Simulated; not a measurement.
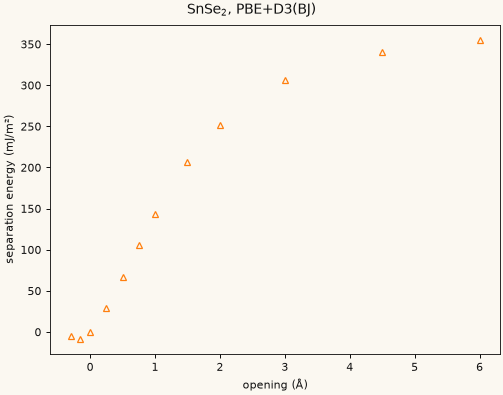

Calculation: rigid opening of a crystal across a plane by lengthening cell vector c along the normal, one cut a cell, unrelaxed, by plane-wave density functional theory with PAW datasets, free energies less that of the undisturbed cell; scalar-relativistic. Level: PBE with D3(BJ), no spin polarisation.

- wave cutoff: 420 eV
- k mesh: 8×8×3
- occupations: Gaussian
- smearing width: 0.05 eV
- k shift: (0, 0, 0) (mesh steps)
- start: as given
- height of the cut: 0 (fraction of cell vector c)

Starting cell:
```
CELL_PARAMETERS angstrom
-3.81100 0.00000 0.00000
-1.90550 -3.30042 0.00000
0.00000 0.00000 12.27400
ATOMIC_POSITIONS crystal
Sn 0.00000 0.00000 0.75000
Sn 0.00000 0.00000 0.25000
Se 0.33333 0.33333 0.87500
Se 0.33333 0.33333 0.37500
Se 0.66667 0.66667 0.12500
Se 0.66667 0.66667 0.62500
```

Caption: Separation energy against opening for SnSe₂, space group P-3m1 (No. 164).

The energy falls towards negative values, so the start isn't a stationary minimum along this path. The separation energy is −5.6 mJ/m² at opening −0.30 Å and 354.9 mJ/m² at 6.00 Å; the lowest computed point is at opening −0.15 Å (−8.2 mJ/m²). The greatest sampled traction is 1.58 GPa. The opening at greatest traction is 0.5 Å. The spacing at cut is 3.07 Å.

Limits of the calculation: odd k mesh can miss points on the zone edge; reference crystal is not relaxed.

Time and hardware: 12 of the runs behind this (PBE+D3(BJ) single point; inputs of 6 atoms) needed 2.8 to 5.5 s of wall time each (median 3.4 s), on 2 threads of Intel Xeon 6975P-C (Granite Rapids). Launch command: `dft run input.yaml --threads 2 --pin off --max-ram 5120MiB --backend cpu --events-out ev --progress --plain --runs-dir out`. The hosts were shared, and the program was a development build.
